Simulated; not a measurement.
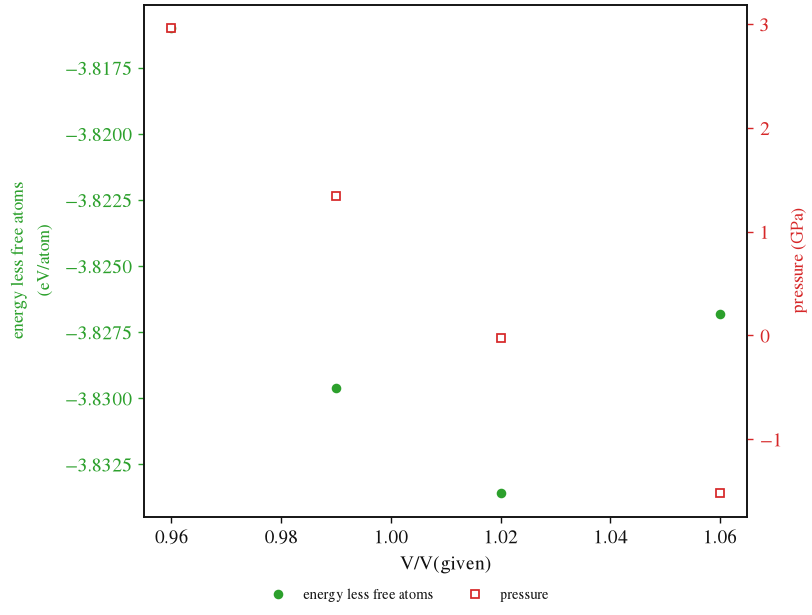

The plot gives the computed energy less free atoms and pressure against V/V(given) for InSb, space group F-43m (No. 216).

Cell as given: a = 4.581 Å, b = 4.581 Å, c = 4.581 Å, α = 60.00°, β = 60.00°, γ = 60.00°; 2 atoms.

Calculation: periodic Kohn-Sham DFT of a crystal at fixed atoms, scaled to the stated factor times the given cell; pressure positive in compression, energy less spherical unpolarised free atoms. Level: PBEsol.

method all-electron LAPW; relativity scalar; k mesh 9×9×9; occupations Fermi–Dirac; smearing width 0.05 eV; basis error target 0.25 (meV/atom); nucleus Gaussian.

V(given) is 33.98 Å³/atom.

Tabulate the plotted points.

| V/V(given) | energy less free atoms (eV/atom) | pressure (GPa) |
| --- | --- | --- |
| 0.96 | −3.8160 | 2.962 |
| 0.99 | −3.8296 | 1.340 |
| 1.02 | −3.8336 | −0.029 |
| 1.06 | −3.8268 | −1.523 |

Note: no spin-orbit coupling on heavy atoms.

Timing: 4 timed runs behind this (inputs of 2 atoms) took 40 to 41 s of wall time each, on one thread of Arm Neoverse V1. The hosts were shared, so the times are rough. The program was a development build.
